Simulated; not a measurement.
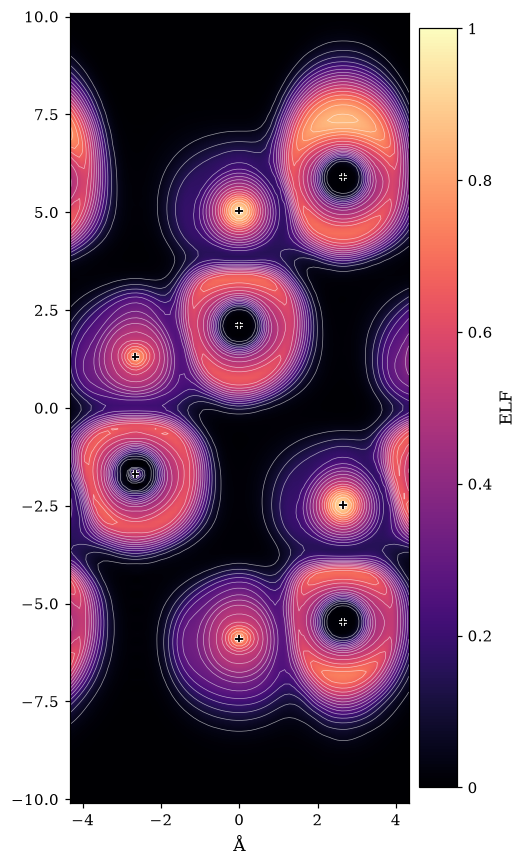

The electron localisation function on a plane through atoms (crosses mark nuclei in the plane).

Computed with DFT PBEsol, scalar-relativistic, plane waves, PAW.

Candidates:
A. CdHgTe$_{2}$ (slab), a = 4.60 Å, b = 4.60 Å, c = 27.17 Å, α = 90.00°, β = 90.00°, γ = 120.00°. 
B. Bi$_{2}$Te$_{3}$ (slab), a = 4.38 Å, b = 4.38 Å, c = 32.57 Å, α = 90.00°, β = 90.00°, γ = 120.00°. Built by placing these elements on a known structure type.

> Which candidate gave the map?

Candidate A: CdHgTe$_{2}$ on the (110) plane of the calculation cell, a cut from vacuum to vacuum, which holds Hg, Te and Cd. Hg–Te (2.69 Å): the ELF is about 0.40 at the midpoint and 0.25 at its lowest between the atoms (no shared electron pair shows on this line). Cd–Te (2.79 Å): the ELF is about 0.50 at the midpoint.

Of two timed runs behind this (PBEsol single point), the shorter took 86 s of wall time and the longer 2.9 min, on 4 threads of Arm Neoverse V2 or Intel Xeon at 2.5 GHz (Skylake/Cascade Lake). Shared hosts; development build.
